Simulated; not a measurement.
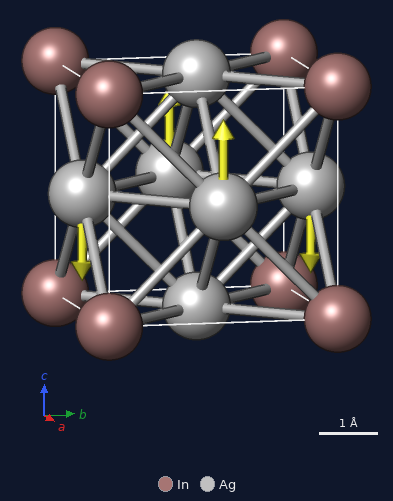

Phonons of crystalline InAg₃ at 0.98 times its rest volume, at the zone centre. The optical levels lie at 107 (×3), 113 (×3), 175 (×3) cm⁻¹. One mode is drawn. The yellow arrows are the displacements of the atoms (eigenvector over the root of the mass), of arbitrary overall length and sign. Style: ball-and-stick. Shown: the cell of the calculation, slightly off an axis.

All numbers below come from DFT LDA, scalar-relativistic, plane waves, PAW. Set-up: plane-wave cutoff 420 eV; k-point mesh 10 × 10 × 10; occupations fermi dirac; smearing width 0.15 eV; no spin polarisation.

The frequencies depend somewhat on the k-mesh and the smearing.

Question: To which level does it belong?

Answer: The level at 107 cm⁻¹. This is the T₂u mode (triply degenerate; one member of the set is drawn), the lowest optical level, silent by symmetry (neither infrared- nor Raman-active). The In atoms stay at rest; all motion is along c; atoms of one kind move against one another, with no net shift of their sublattice.

Run time: the LDA phonon run behind this took 3.6 min of wall time on one thread of Arm Neoverse V2, with a peak memory of 1.9 GiB. Launch command: `dft run input.yaml --threads 1 --pin off --max-ram 3072MiB --backend cpu --events-out ev --progress --plain --runs-dir out`. The host was shared, and the program was a development build.
